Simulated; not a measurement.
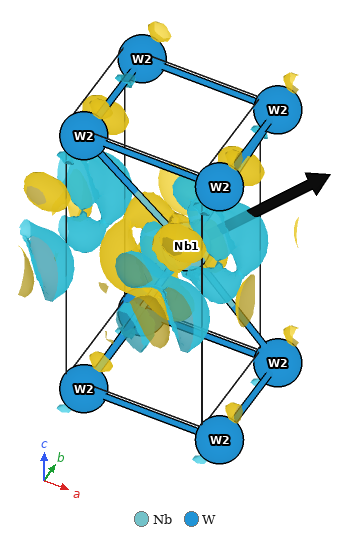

The picture shows: NbW. Nb1 was moved by 0.10 Å roughly along [2 2 1] in the axes of the cell drawn (arrow, not to scale). Change of the density less the rigid motion of the neutral atom's own density: yellow surfaces at +0.015 and cyan ones at −0.015 e/Å³, in the cell of the calculation (origin moved) seen at an oblique angle.

Space group Cmmm. The cell comes from a database of computed structures, not from a measurement.

These are results of DFT PBE, scalar-relativistic, plane waves, PAW, not measurements.

Core electrons are frozen (PAW), so the fields are smoothed inside the atomic spheres.

Describe the electronic response.

About 0.10 e is rearranged in the cell. Outside the cores the largest gain lies at the edge of the masked core of Nb, and the largest loss lies there too, on other sides.

What restoring force does the calculation give for this move?

The force on it changes by 0.78 eV/Å along the move, against it: a stiffness of about 7.8 eV/Å² for this sublattice shift.

Of two timed runs behind this (inputs of 2 atoms), the shorter needed 16 s of wall time and the longer 29 s, on one thread of Intel Xeon 6975P-C (Granite Rapids). The hosts were shared, so the times are rough. The program was a development build.
